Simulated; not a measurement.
## Run report: SnO2, single-point calculation (part 2 of 2)

The same run, continued: SnO2 (I4₁/amd, 48 atoms in the cell); DFT PBE, scalar-relativistic, plane waves, PAW, no spin polarisation; cutoff 420 eV, 2×2×1 k-mesh, Gaussian smearing of 0.05 eV. The structure derives from a Materials Project entry.

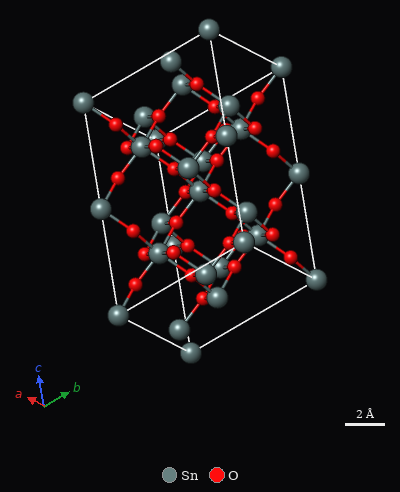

**Figure 1.** The structure as given in the input (ball-and-stick view of the cell of the calculation, seen at an oblique angle). An atom can appear more than once, as a periodic image.

### Output, continued
```
  k-point 0: bands = ["-13.4340", "-13.4340", "-13.4087", "-13.3919", "-13.3697", "-13.3697", "-13.3565", "-13.3565", "-13.3565", "-13.3565", "-13.2600", "-13.2055", "-13.2055", "-13.1814", "-13.1814", "-13.0809", "-13.0809", "-12.9698", "-12.9698", "-12.9163", "-12.9163", "-12.7534", "-12.7534", "-12.7534", "-12.7534", "-12.7485", "-12.7485", "-12.7331", "-12.7331", "-12.6899", "-12.6633", "-12.6633", "-12.6383", "-12.6383", "-12.6222", "-12.6222", "-12.6005", "-12.6003", "-12.5929", "-12.5929",
      "-12.5675", "-12.5675", "-12.5672", "-12.5672", "-12.5591", "-12.5591", "-12.5591", "-12.5591", "-12.5025", "-12.5025", "-12.4884", "-12.4884", "-12.4884", "-12.4884", "-12.4867", "-12.4867", "-12.4832", "-12.4832", "-12.4768", "-12.4768", "-12.4619", "-12.4619", "-12.4596", "-12.4460", "-12.4460", "-12.4460", "-12.4460", "-12.4456", "-12.4454", "-12.4448", "-12.4448", "-12.4441", "-12.4441", "-12.4431", "-12.4431", "-12.4421", "-12.4421", "-12.4175", "-12.4125", "-12.4125",
      "-11.3791", "-10.6019", "-10.6019", "-10.1971", "-10.1971", "-10.1971", "-10.1971", "-10.0872", "-10.0872", "-9.6360", "-9.6360", "-9.5648", "-9.5648", "-9.5588", "-9.5588", "-9.3552", "-9.3552", "-9.2636", "-9.2636", "-8.7197", "-8.4908", "-8.4908", "-8.2609", "-8.2609", "-8.2609", "-8.2609", "-8.1839", "-8.1839", "-8.0478", "-7.7974", "-7.7974", "-7.7923", "-0.4840", "-0.4840", "0.0458", "0.0458", "0.4987", "0.4987", "0.7299", "0.7299",
      "0.7299", "0.7299", "1.3653", "1.3653", "1.5050", "1.5050", "2.1014", "2.2948", "2.2951", "2.3138", "2.3138", "2.7552", "2.7552", "2.9360", "3.3199", "3.3199", "3.3199", "3.3199", "3.5681", "3.5681", "3.6072", "3.6080", "3.6286", "3.6286", "4.0289", "4.0289", "4.0595", "4.0595", "4.0855", "4.0855", "4.0855", "4.0855", "4.2880", "4.2880", "4.3368", "4.3368", "4.4537", "4.4537", "4.8118", "4.8118",
      "5.3316", "5.4789", "5.4789", "5.7500", "5.7500", "5.7719", "5.7719", "5.7719", "5.7719", "5.8616", "5.8616", "5.9183", "5.9183", "5.9829", "6.0233", "6.0233", "6.1372", "6.1372", "6.2090", "6.2090", "6.2436", "6.2436", "6.2617", "6.2617", "6.3323", "6.3323", "6.3546", "6.3555", "6.3774", "6.3774", "6.3774", "6.3774", "6.4472", "6.4472", "6.5393", "6.5393", "6.6294", "6.6297", "6.6315", "6.6315",
      "6.7257", "6.7257", "6.7257", "6.7257", "6.8356", "6.8356", "6.9674", "6.9674", "8.6583", "11.6104", "11.6104", "11.9935", "11.9935", "12.3202", "12.3202", "12.3202", "12.3202", "12.5801", "12.8982", "12.8982", "13.2583", "13.2583", "14.3674", "14.3674", "14.7294", "14.7294", "14.9780", "14.9780", "15.3027", "15.3027", "15.3027", "15.3027", "15.6605", "15.6605", "15.6911", "15.6911", "15.7398", "15.7398", "16.0853", "16.0853",
      "16.4458"]
  k-point 1: bands = ["-13.5115", "-13.5115", "-13.4266", "-13.4266", "-13.3679", "-13.3679", "-13.3549", "-13.3549", "-13.2591", "-13.2591", "-13.2040", "-13.2040", "-13.1480", "-13.1480", "-13.0685", "-13.0685", "-13.0661", "-13.0661", "-12.9096", "-12.9096", "-12.8774", "-12.8774", "-12.8738", "-12.8738", "-12.8406", "-12.8406", "-12.6930", "-12.6930", "-12.6604", "-12.6604", "-12.6529", "-12.6529", "-12.6389", "-12.6389", "-12.6181", "-12.6181", "-12.6085", "-12.6085", "-12.6051", "-12.6051",
      "-12.5951", "-12.5951", "-12.5514", "-12.5514", "-12.5496", "-12.5496", "-12.5366", "-12.5366", "-12.5268", "-12.5268", "-12.5136", "-12.5136", "-12.4923", "-12.4923", "-12.4661", "-12.4661", "-12.4625", "-12.4625", "-12.4625", "-12.4625", "-12.4620", "-12.4620", "-12.4620", "-12.4620", "-12.4596", "-12.4596", "-12.4580", "-12.4580", "-12.4561", "-12.4561", "-12.4486", "-12.4486", "-12.4285", "-12.4285", "-12.4285", "-12.4285", "-12.4175", "-12.4175", "-12.4159", "-12.4159",
      "-11.0403", "-11.0403", "-10.4877", "-10.4877", "-10.1171", "-10.1171", "-10.0266", "-10.0266", "-9.9972", "-9.9972", "-9.6225", "-9.6225", "-9.5075", "-9.5075", "-9.2830", "-9.2830", "-9.0971", "-9.0971", "-9.0242", "-9.0242", "-8.9196", "-8.9196", "-8.6959", "-8.6959", "-7.9972", "-7.9972", "-7.9142", "-7.9142", "-7.8488", "-7.8488", "-7.7893", "-7.7893", "-0.5475", "-0.5475", "0.0451", "0.0451", "0.2254", "0.2254", "0.5496", "0.5496",
      "1.0898", "1.0898", "1.2057", "1.2057", "1.4790", "1.4790", "2.2204", "2.2204", "2.7594", "2.7594", "2.7826", "2.7826", "2.9263", "2.9263", "3.0256", "3.0256", "3.0766", "3.0766", "3.2678", "3.2678", "3.4701", "3.4701", "3.5014", "3.5014", "3.8668", "3.8668", "4.1576", "4.1576", "4.4267", "4.4267", "4.6551", "4.6551", "4.7108", "4.7108", "4.8533", "4.8533", "4.8614", "4.8614", "5.1473", "5.1473",
      "5.1662", "5.1662", "5.2125", "5.2125", "5.3312", "5.3312", "5.4459", "5.4459", "5.4940", "5.4940", "5.5556", "5.5556", "5.7503", "5.7503", "5.8686", "5.8686", "6.0144", "6.0144", "6.1711", "6.1711", "6.2544", "6.2544", "6.2832", "6.2832", "6.3026", "6.3026", "6.3126", "6.3126", "6.4256", "6.4256", "6.5566", "6.5566", "6.5619", "6.5619", "6.5627", "6.5627", "6.6173", "6.6173", "6.6709", "6.6709",
      "6.6964", "6.6964", "6.7152", "6.7152", "6.8242", "6.8242", "6.9646", "6.9646", "10.3350", "10.3350", "11.6464", "11.6464", "11.9792", "11.9792", "12.3599", "12.3599", "13.0891", "13.0891", "13.1048", "13.1048", "13.1416", "13.1416", "13.7639", "13.7639", "14.6914", "14.6914", "15.1277", "15.1277", "15.3641", "15.3641", "15.6350", "15.6350", "15.6396", "15.6396", "15.6663", "15.6663", "15.8516", "15.8516", "15.9601", "15.9601",
      "15.9799"]
  k-point 2: bands = ["-13.5674", "-13.5674", "-13.4340", "-13.4340", "-13.3697", "-13.3697", "-13.2998", "-13.2998", "-13.2055", "-13.2055", "-13.1814", "-13.1814", "-13.1377", "-13.1377", "-13.0810", "-13.0810", "-13.0160", "-13.0160", "-12.9698", "-12.9698", "-12.9163", "-12.9163", "-12.8336", "-12.8336", "-12.7739", "-12.7739", "-12.7485", "-12.7485", "-12.7331", "-12.7331", "-12.6633", "-12.6633", "-12.6410", "-12.6410", "-12.6383", "-12.6383", "-12.6222", "-12.6222", "-12.6164", "-12.6164",
      "-12.5929", "-12.5929", "-12.5675", "-12.5675", "-12.5672", "-12.5672", "-12.5599", "-12.5599", "-12.5025", "-12.5025", "-12.4867", "-12.4867", "-12.4832", "-12.4832", "-12.4768", "-12.4768", "-12.4741", "-12.4741", "-12.4724", "-12.4724", "-12.4665", "-12.4665", "-12.4619", "-12.4619", "-12.4448", "-12.4448", "-12.4442", "-12.4442", "-12.4431", "-12.4431", "-12.4421", "-12.4421", "-12.4386", "-12.4386", "-12.4273", "-12.4273", "-12.4125", "-12.4125", "-12.4014", "-12.4014",
      "-10.6929", "-10.6929", "-10.6019", "-10.6019", "-10.5170", "-10.5170", "-10.0872", "-10.0872", "-9.6360", "-9.6360", "-9.5648", "-9.5648", "-9.5588", "-9.5588", "-9.3552", "-9.3552", "-9.2637", "-9.2637", "-9.1748", "-9.1748", "-8.6213", "-8.6213", "-8.4908", "-8.4908", "-8.2565", "-8.2565", "-8.1839", "-8.1839", "-7.7974", "-7.7974", "-7.4980", "-7.4980", "-0.4841", "-0.4841", "-0.2391", "-0.2391", "0.0458", "0.0458", "0.4987", "0.4987",
      "1.3653", "1.3653", "1.5050", "1.5050", "1.5873", "1.5873", "1.9143", "1.9143", "2.3138", "2.3138", "2.4782", "2.4782", "2.7552", "2.7552", "3.4858", "3.4858", "3.5682", "3.5682", "3.6286", "3.6286", "3.6589", "3.6589", "4.0289", "4.0289", "4.0595", "4.0595", "4.2198", "4.2198", "4.2875", "4.2875", "4.2880", "4.2880", "4.3368", "4.3368", "4.4537", "4.4537", "4.8121", "4.8121", "4.8772", "4.8772",
      "5.0329", "5.0329", "5.3628", "5.3628", "5.4789", "5.4789", "5.6412", "5.6412", "5.7500", "5.7500", "5.8616", "5.8616", "5.8640", "5.8640", "5.9183", "5.9183", "6.0062", "6.0062", "6.0233", "6.0233", "6.1367", "6.1367", "6.1844", "6.1844", "6.2086", "6.2086", "6.2436", "6.2436", "6.2617", "6.2617", "6.3323", "6.3323", "6.4472", "6.4472", "6.4907", "6.4907", "6.5393", "6.5393", "6.6315", "6.6315",
      "6.7302", "6.7302", "6.8356", "6.8356", "6.8778", "6.8778", "6.9679", "6.9679", "11.2757", "11.2757", "11.3283", "11.3283", "11.6104", "11.6104", "11.9935", "11.9935", "12.8982", "12.8982", "13.1459", "13.1459", "13.2583", "13.2583", "14.3676", "14.3676", "14.7295", "14.7295", "14.7601", "14.7601", "14.9780", "14.9780", "15.6605", "15.6605", "15.6911", "15.6911", "15.7395", "15.7395", "16.0853", "16.0853", "16.1678", "16.1678",
      "16.3892"]
```

### Results in brief

```tsv
quantity	value
outcome	converged
space group (tolerance 0.01 Å)	I4₁/amd (141)
electrons treated	416
free energy	−114540.5205 eV
Fermi energy	7.814 eV
gap on the k-point mesh	1.69 eV
largest force (length of the vector)	0.034 eV/Å
hardware	4 threads of Arm Neoverse V1, 24 GiB of memory available, shared host
wall time	9.6 s (CPU time 37 s)
peak memory	2.4 GiB
```

The mesh needn't hold the band edges, so the true gap of this method can differ. The k-point mesh may be coarse for a cell of this size, so the results may not be converged.
